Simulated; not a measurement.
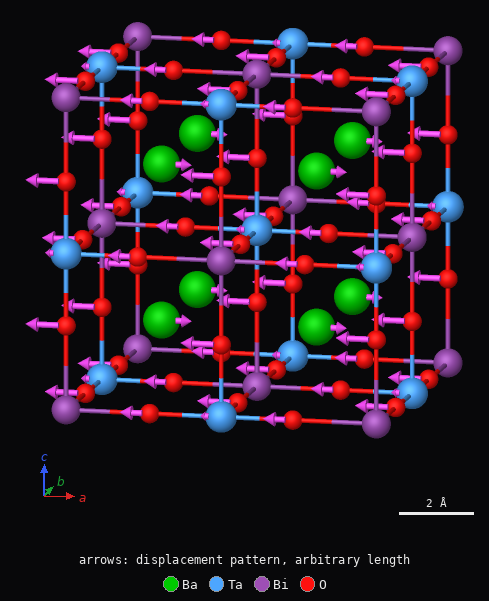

One vibrational mode of crystalline Ba2TaBiO6 at the zone centre. The pink arrows give the relative displacements of the atoms. Style: ball-and-stick. Shown: the conventional cell (4 times the calculation's cell), slightly off an axis. Lengths and directions refer to the drawn axes. Only the shorter bonds are drawn.

The calculation used DFT PBE, scalar-relativistic, plane waves, PAW. Settings: plane-wave cutoff 420 eV; k-point mesh 6 × 6 × 6; occupations gaussian; smearing width 0.05 eV; no spin polarisation.

Frequencies are those without the non-analytic (LO–TO) term.

> Give the symmetry, activity and frequency of this mode.

This is the T₁u mode (triply degenerate; one member of the set is drawn) at 31i cm⁻¹, optical level 2 of 10, counted from below, infrared-active by symmetry. The Bi atoms hardly move; all motion is along a; the kinetic energy is shared as O 51 %, Ba 41 %, Ta 8 %. The frequency is imaginary, so the structure is unstable against this distortion. Freezing in the drawn pattern lowers the space group from Fm-3m to I4mm (No. 107).

The PBE phonon run behind this took 1.9 min (wall time) on 2 threads of Arm Neoverse V1, with a peak memory of 0.77 GiB. Launch command: `dft run input.yaml --threads 2 --pin off --max-ram 5120MiB --backend cpu --events-out ev --progress --plain --runs-dir out`. The host was shared, so the time is rough. The program was a development build.
